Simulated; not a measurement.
System: Au.

```cif
data_structure
_symmetry_space_group_name_H-M 'P 1'
_symmetry_Int_Tables_number 1
_cell_length_a 5.2543
_cell_length_b 5.2543
_cell_length_c 2.2845
_cell_angle_alpha 90.000
_cell_angle_beta 90.000
_cell_angle_gamma 120.000
_cell_volume 54.62
loop_
_atom_site_label
_atom_site_type_symbol
_atom_site_fract_x
_atom_site_fract_y
_atom_site_fract_z
_atom_site_occupancy
Au1 Au 0.00000 0.00000 0.00000 1
Au2 Au 0.66667 0.33333 0.33333 1
Au3 Au 0.33333 0.66667 0.66667 1
```

Space group R-3m; a cell that goes back to a database of computed crystals (as listed there, or changed since), not necessarily the ambient phase; computed pressure about 33 GPa in this cell; computed without spin polarisation.

Level of theory: DFT PBEsol, scalar-relativistic, plane waves, PAW.

What will maps of the valence pseudo-density and electron localisation function show?

Answer. Au–Au (2.28 Å): ρ is about 0.9 e/Å³ halfway; the ELF is about 0.25 at the midpoint: no localised pair shows between them.

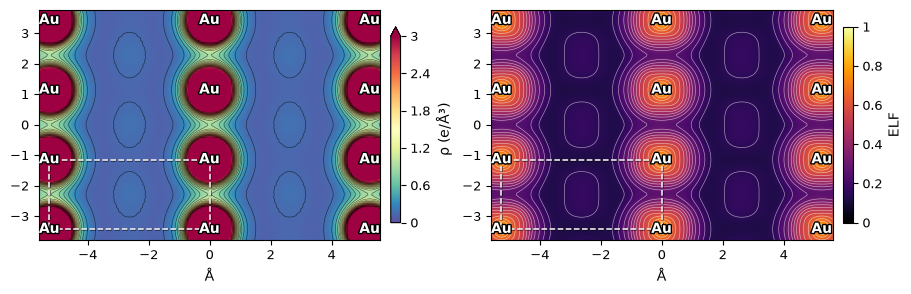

Computed valence pseudo-density and electron localisation function on the (010) plane of the conventional cell, in this order. 

A run of the PBEsol single point behind this took 38 s of wall time on one thread of Intel Xeon at 2.5 GHz (Skylake/Cascade Lake), with a peak memory of 0.51 GiB. Launch command: `dft run input.yaml --threads 1 --pin off --max-ram 2560MiB --backend cpu --events-out ev --progress --plain --runs-dir out`. The host was shared, so the time is rough. The program was a development build.
